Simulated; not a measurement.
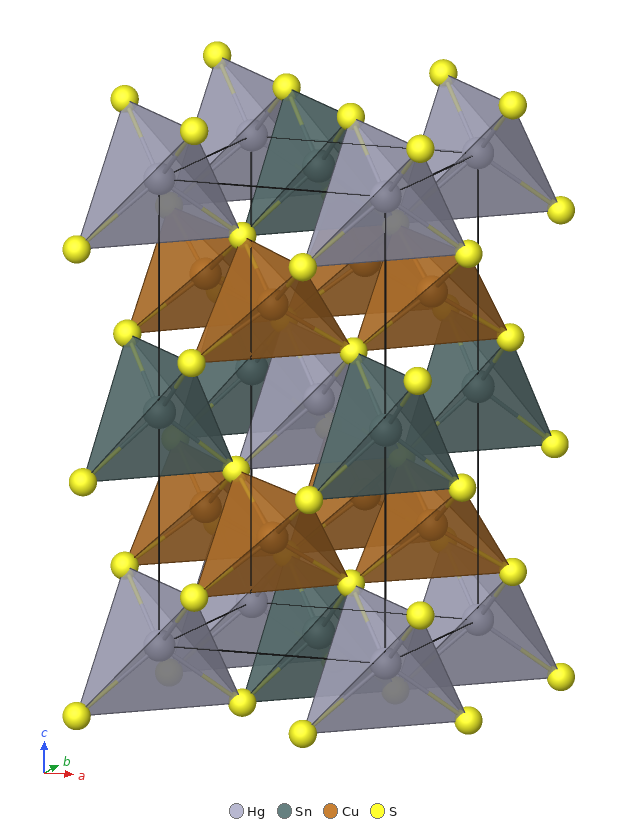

View slightly off an axis, drawn as a polyhedral model. The conventional unit cell is drawn as a box. A few atoms beyond the faces are included. Cell: a = 5.51 Å, b = 5.51 Å, c = 10.73 Å, α = 90.00°, β = 90.00°, γ = 90.00°.

Origin: a structure as deposited in the Crystallography Open Database, scaled to 96.4 % of the listed volume; unrelaxed. The program was used for an electronic-structure calculation on it.

Give a description of the structure.

Answer. The material is Cu2SnHgS4. The space group is I-42m (No. 121); the lattice is body-centred tetragonal. One cell contains 4 Cu, 2 Sn, 2 Hg, 8 S, 16 atoms in all. The polyhedra are CuS4 tetrahedra, HgS4 tetrahedra and SnS4 tetrahedra; they share corners. Each Hg atom is coordinated by four S in a tetrahedral arrangement at about 2.5 Å. Around each Sn lie four S in a distorted tetrahedral arrangement at about 2.4 Å. Cu is linked to four S in a distorted tetrahedral arrangement at about 2.3 Å. The S atoms are each bonded to two Cu, one Hg and one Sn in a distorted tetrahedral arrangement (about 2.3 Å to Cu, 2.5 Å to Hg, 2.4 Å to Sn). The bonds build a three-dimensional framework.

Level of theory and settings: unnamed code, DFT, PAW plane waves, r2SCAN+U, plane-wave cutoff 500 eV, k-points about 0.23 Å⁻¹ apart, Fermi-Dirac smearing of 0.013 eV, U_eff = 5.26 eV on Cu d, no spin polarisation.

What is the electronic character?

Answer. A semiconductor at this level, with a gap of 0.64 eV on the k-mesh.

State the Bader charges by element.

Answer. Cu +0.48 e; Sn +1.60 e; Hg +0.58 e; S -0.79 e.

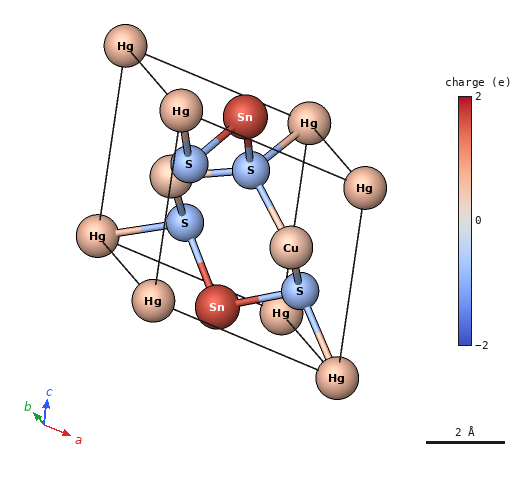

The atoms coloured by those charges. The run's cell of 8 atoms is drawn in a reduced setting, so axes and origin can differ from the first picture.

Is this an equilibrium geometry for the method given?

Answer. No. The largest force is 0.43 eV/Å, on S. The pressure is 4.8 GPa, so the cell would expand.

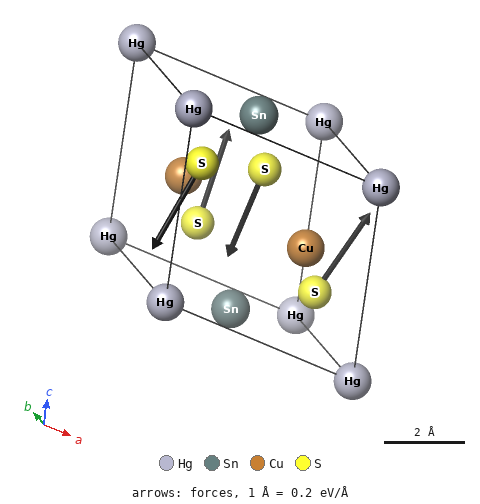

The forces as arrows. The run's cell of 8 atoms is drawn in a reduced setting, so axes and origin can differ from the first picture.

Time and hardware: the run behind this (8 atoms in its input) needed 2.5 min of wall time on one thread (processor not recorded). The program was a development build.
